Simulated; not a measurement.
Te2Mo: space group P-6m2 (No. 187), a = 3.498 Å, b = 3.498 Å, c = 7.643 Å, α = 90.00°, β = 90.00°, γ = 120.00°. Source: the geometry relaxed with DFT, PBE-D4, plane waves, PAW. Forms under 0.4 % of the area are left out. Forms are taken in the Laue class: a face and its opposite count as one form.

Which faces does the BFDH rule predict for this crystal?

Answer. The forms computed, by share of the surface:

```
 form  faces  d (Å)  share of area (%)
{001}      2  7.643               55.8
{100}      6  3.030               44.2
```

The crystal is plate-like. Widths along a, b and c stand as 1.00 : 1.00 : 0.34.

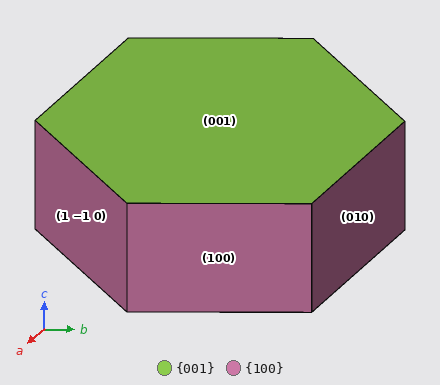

The computed shape, faces indexed. The rule is geometric and ignores bonding and growth conditions.

Cost: the PBE-D4 relaxation behind this (3 atoms in its input) needed 27 s of wall time on 2 threads of Arm Neoverse V1, with a peak memory of 0.4 GiB. The host was shared, so the time is rough. The program was a development build.
